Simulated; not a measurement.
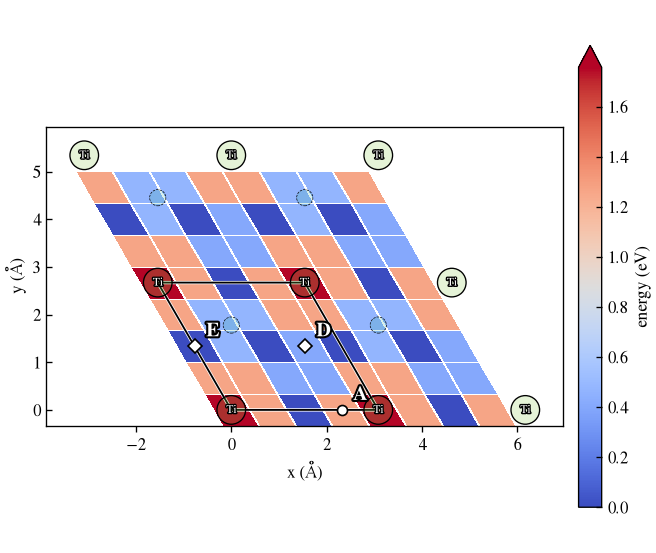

C on a Ti₂C(001) slab cut from the R-3m phase (6 atoms of substrate and one adsorbate in a 1 × 1 cell). One C atom a 1 × 1 cell is placed over a mesh of places on the rigid (0 0 1) surface, and only its height is relaxed. Places are given modulo a cell vector. The map is drawn in real space over the plane of the surface. Grid: 4 × 4 points. Energies: eV, counted from the lowest grid point. This mesh misses the points at thirds of the hexagonal cell. With one adsorbate in each 1 × 1 cell, its nearest image is 3.1 Å away, so neighbouring adsorbates interact. Level of theory: DFT PBE, scalar-relativistic, plane waves, PAW.

In the figure: one coloured cell a grid point, labelled circles for the atoms of the top layer and small ones for the second layer, the outline of one cell of the 2 × 2 shown, one colour for all values above the top of the scale, lettered points.

### Is D the lowest point of the computed grid?

No. D lies 0.40 eV above the lowest grid point, which is at a bridge site between two Ti atoms, (0/4, 2/4) of the cell vectors.

### Rank the lettered points by energy, lowest first.

E (0.00 eV), D (0.40 eV), A (1.27 eV).
